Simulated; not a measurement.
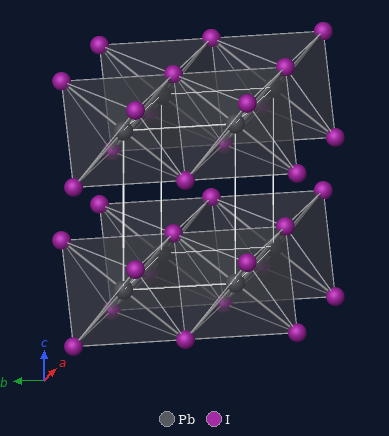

Shown here is a polyhedral view of the crystal, taken from a general direction. The lines enclose the simulation cell; boundary atoms appear with their images. Some neighbours outside the box are added.

Input for the calculation:
```yaml
crystal:
  lattice:
    - [4.5550018558, 0.0, 0.0]
    - [-2.2775009279, 3.9447473214, 0.0]
    - [0.0, 0.0, 6.76769]
  atoms:
    - { symbol: Pb, position: [0.0, 0.0, 0.0] }
    - { symbol: I, position: [0.3333333333, 0.6666666667, 0.265] }
    - { symbol: I, position: [0.6666666667, 0.3333333333, 0.735] }
basis:
  ecutwfc: 420
kpoints:
  mp_grid: { grid: [9, 9, 4] }
hamiltonian:
  xc: pbesol
scf:
  occupations: { method: gaussian, width: 0.05 }
output:
  forces: true
  stress: true
  eigenvalues: true
```

Setup: DFT PBEsol, scalar-relativistic, plane waves, PAW; 420 eV cutoff, k-grid 9×9×4, Gaussian smearing of 0.05 eV, no spin polarisation.

What is the band gap, if any?

A semiconductor at this level, with a gap of 2.04 eV on the k-mesh (the true edges may lie between mesh points, so the gap can be somewhat smaller).

What is the pressure at this volume?

The computed pressure is 0.9 GPa (compressed: it would expand).

The structure was taken from a structure as deposited in the Crystallography Open Database. The cell was then strained or its atoms displaced on purpose. A calculation with the program used it as input.

The PBEsol single point behind this (3 atoms in its input) took 4.1 s on one thread (processor not recorded). The program was a development build.
